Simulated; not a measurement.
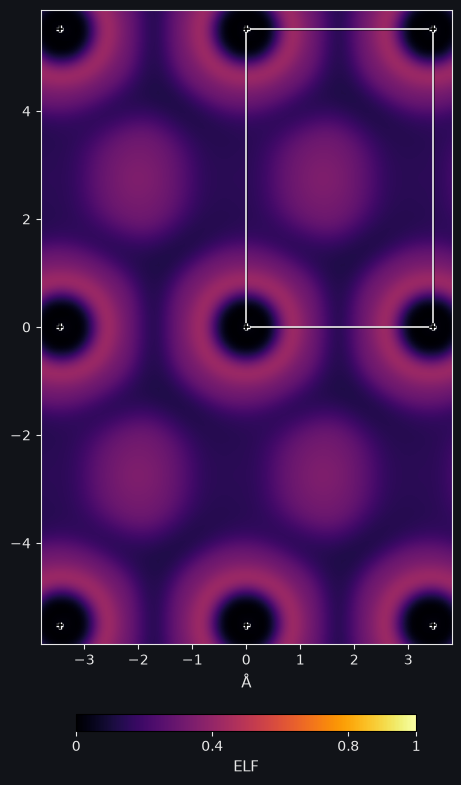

The ELF on a plane through atoms (crosses mark nuclei in the plane).

Theory: DFT PBE, scalar-relativistic, plane waves, PAW.

Candidates:
A. Tl, a = 3.46 Å, b = 5.53 Å, c = 3.46 Å, α = 90.00°, β = 120.00°, γ = 90.00°. Space group P2₁/m; changed on purpose from its base cell (atom 1 (Tl) moved by (-0.300, +0.150) A along x and y); computed pressure about 3 GPa in this cell.
B. Ge8I (slab), a = 8.15 Å, b = 8.15 Å, c = 23.91 Å, α = 90.00°, β = 90.00°, γ = 120.00°. Relaxed with some atoms or directions held in place (force components of up to 0.4 eV/Å remain).

**Which candidate gave the map?**

Candidate A: Tl on the (001) plane of the conventional cell, which holds Tl. Tl–Tl (3.46 Å): the ELF is about 0.15 at the midpoint (no localised pair shows between them).

Time and hardware: of two timed runs behind this (inputs of 2 to 18 atoms), the shorter took 86 s of wall time and the longer 16 min, on 1 to 4 threads of Intel Xeon Platinum 8259CL (Skylake/Cascade Lake). The hosts were shared, so the times are rough. The program was a development build.
